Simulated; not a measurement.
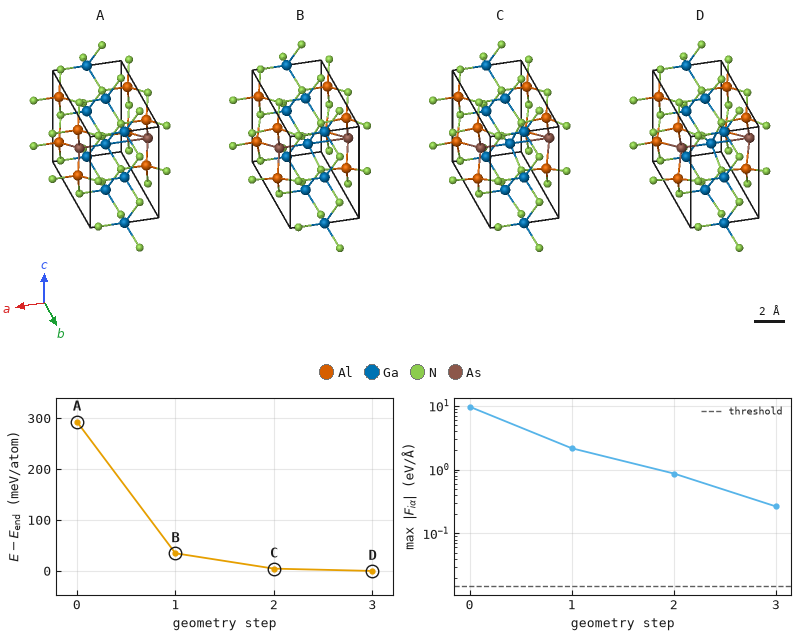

Frames of a relaxation of solid Al$_{4}$Ga$_{4}$AsN$_{7}$ (set up in P3m1), marked on the history of the run. Style: ball-and-stick. Shown: the cell of the calculation (origin shifted), from a free direction.

Case: 1 of 8 N sites taken by As, cell and atoms relaxed.

Computed with an electronic-structure code, DFT r2SCAN, scalar-relativistic, plane waves, PAW. Settings: plane-wave cutoff 500 eV; k-point mesh 6 × 6 × 6; occupations gaussian; smearing width 0.02 eV; no spin polarisation; cell and atoms relaxed; force threshold 0.015 eV/Å; at most 60 steps.

What happens along the run?

Answer. The run was cut off at its time limit before it had confirmed the relaxation, so the last structure need not be the relaxed one. A Ga atom moves most relative to the cell: 0.41 Å along −a. By element the largest moves are Ga 0.41 Å, Al 0.24 Å, As 0.13 Å, N 0.10 Å. The drawn cell changes as follows: a 5.280 → 5.258 Å (−0.4 %), b = c 6.501 → 6.517 Å (+0.2 %); the volume changes by +0.1 %. Some distances before and after: As–Ga 3.254 → 2.965 Å, Al–As 1.971 → 2.257 Å, As–Ga 2.026 → 2.294 Å, Al–N 1.965 → 1.877 Å. Bond angles that change, for instance: Al–N–Al 111.1° → 98.5°, As–Ga–N 110.1° → 98.1°, N–Ga–N 108.9° → 118.0°. The space group stays P3m1 (No. 156). The energy falls by 293 meV per atom in 3 geometry steps. Largest force component: 9.7 eV/Å at the start, 0.26 eV/Å at the end. Pressure: 6.90 GPa at the start and 0.07 GPa at the end. From step 0 to 1: Al atoms move most (0.19 Å), volume +1.8 %, energy −259 meV per atom. From step 1 to 2: a Ga atom moves most (0.16 Å), volume −0.8 %, energy −30.2 meV per atom. From step 2 to 3: a Ga atom moves most (0.07 Å), volume −0.8 %, energy −4.5 meV per atom.

Time and hardware: the r2SCAN cell relaxation behind this (16 atoms in its input) was stopped at its time limit after 4.8 min of wall time on 2 threads of Arm Neoverse V2, with a peak memory of 1.1 GiB. The command was `dft run input.yaml --threads 2 --pin off --max-ram 5120MiB --backend cpu --events-out ev --progress --plain --runs-dir out`. The host was shared, so the time is rough. The program was a development build.
